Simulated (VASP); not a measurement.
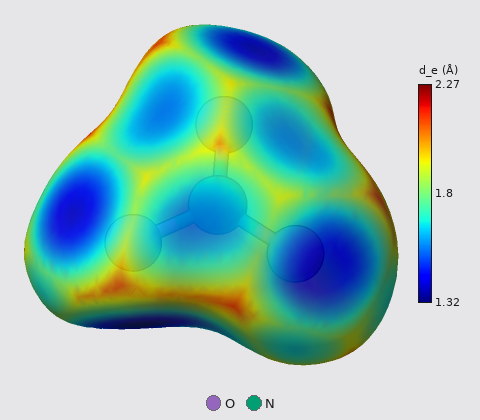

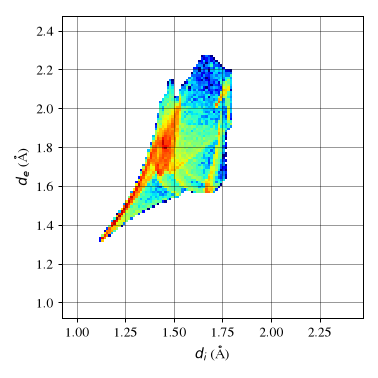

Hirshfeld surface computed for one NO3 unit (covalently bonded non-metal atoms) in AgNO3 (R3c), coloured by d_e. The second picture is its fingerprint plot, coloured by area on a logarithmic scale (blue little, red much).

The surface is where the fragment's share of the procrystal density (the sum of the densities of spherically averaged neutral Hartree-Fock atoms) equals one half. d_i and d_e are the distances from the surface to the nearest nucleus inside and outside. From Rb on the atoms have core potentials, so only their outer electrons count.

The cell is taken from an entry of the Crystallography Open Database, as set up for an electronic-structure calculation.

```
Ag O N
1.0
     5.16000    0.00000    0.00000
    -2.58000    4.46869    0.00000
     0.00000    0.00000   16.58000
Ag O N
6 18 6
Direct
  0.33333 0.66667 0.16667
  0.00000 0.00000 0.00000
  0.00000 0.00000 0.50000
  0.66667 0.33333 0.33333
  0.66667 0.33333 0.83333
  0.33333 0.66667 0.66667
  0.94147 0.40913 0.05413
  0.59087 0.53233 0.05413
  0.46767 0.05853 0.05413
  0.92420 0.72520 0.22080
  0.80100 0.07580 0.22080
  0.27480 0.19900 0.22080
  0.60813 0.74247 0.38747
  0.25753 0.86567 0.38747
  0.13433 0.39187 0.38747
  0.59087 0.05853 0.55413
  0.46767 0.40913 0.55413
  0.94147 0.53233 0.55413
  0.27480 0.07580 0.72080
  0.92420 0.19900 0.72080
  0.80100 0.72520 0.72080
  0.25753 0.39187 0.88747
  0.13433 0.74247 0.88747
  0.60813 0.86567 0.88747
  0.66667 0.33333 0.05783
  0.00000 0.00000 0.22450
  0.33333 0.66667 0.39117
  0.66667 0.33333 0.55783
  0.00000 0.00000 0.72450
  0.33333 0.66667 0.89117
```

Q: What is the shortest distance from the fragment to an atom outside it?

A: O–Ag, 2.45 Å.

Q: How is the surface shared among contacts (nearest atom inside ··· nearest atom outside)?

A: O···Ag 50 %, O···O 39 %, N···O 6.0 %, O···N 3.4 %, N···Ag 1.8 %. The surface faces 19 neighbours with more than 2 % of its area each: 12 O + 7 Ag.

Q: Give the size and shape of the surface.

A: It encloses about 37.2 Å³, has an area of about 58 Å² and a globularity of 0.92 (1 for a sphere).

Q: Where does the fingerprint reach closest to the origin?

A: The smallest d_i + d_e is about 2.4 Å, which belongs to the shortest contact, O···Ag at 2.45 Å; d_e runs from 1.32 to 2.27 Å.

Time and hardware: the PBE single point behind this (10 atoms in its input) took 1.9 min on one MPI rank of Intel Xeon 6975P-C (Granite Rapids). Launch command: `mpirun -np 1 vasp_std > vasp.out`. The host was shared with other jobs, which can slow a run.
